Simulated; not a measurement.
System: TiCl₂ (a slab or sheet, periodic in two directions).

The given structure:
```yaml
crystal:
  lattice:
    - [3.24080, 0.00000, 0.00000]
    - [-1.62040, 2.80661, 0.00000]
    - [0.00000, 0.00000, 32.39211]
  atoms:
    - { symbol: Cl, position: [0.66667, 0.33333, 0.45038] }
    - { symbol: Ti, position: [0.00000, 0.00000, 0.50000] }
    - { symbol: Cl, position: [0.33333, 0.66667, 0.54962] }
```

One of the inputs:
```
crystal:
  lattice:
    - [3.2407981485, 0.0, 0.0]
    - [-1.6203990742, 2.8066135252, 0.0]
    - [0.0, 0.0, 32.3921055803]
  atoms:
    - { symbol: Cl, position: [0.6666666667, 0.3333333333, 0.4503832831] }
    - { symbol: Ti, position: [0.0, 0.0, 0.5] }
    - { symbol: Cl, position: [0.3333333333, 0.6666666667, 0.5496167169] }
  periodic: [true, true, false]
basis:
  ecutwfc: 420
kpoints:
  mp_grid: { grid: [15, 15, 1] }
  band_path:
    path:
      - [0, 0, 0]
      - [0.5, 0, 0]
      - [0.333333333333, 0.333333333333, 0]
      - [0, 0, 0]
    npoints: 8
hamiltonian:
  xc: pbe
  dispersion: d3bj
scf:
  occupations: { method: gaussian, width: 0.1 }
output:
  forces: true
  stress: true
  eigenvalues: true
efield:
  axis: 3
  amplitude: -0.2
```

Method: a free-standing sheet in an external electric field along +c, atoms held, the sheet is isolated along c, plane waves with PAW datasets, Γ-centred k mesh. Level: PBE with D3(BJ), no spin polarisation.

| setting | value |
| --- | --- |
| wave cutoff | 420 eV |
| k mesh | 15×15×1 |
| occupations | Gaussian |
| smearing width | 0.1 eV |
| cell kind | slab |
| boundary | isolated |

What does the calculation give for the energy change against field along the normal? The field along the normal takes the values −0.20, 0.00, 0.10, 0.20, 0.35 V/Å.

A parabola through the points at small field, E = −pF − αF²/2, gives a polarisability α of 0.24 e·Å²/V per cell and a dipole p of 0.000 e·Å, zero within the fit. Among the computed points the energy change is highest at 0.00 V/Å and falls on both sides, to −4.80 meV/cell at −0.20 V/Å and −14.69 meV/cell at 0.35 V/Å, as the field polarises the system.

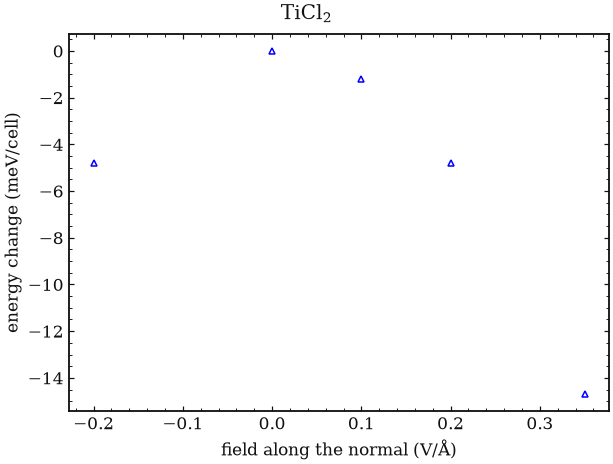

Cost: 4 timed runs behind this (PBE+D3(BJ) single point; inputs of 3 atoms) took 16 to 17 s of wall time each, on 2 threads (processor not recorded). The program was a development build.
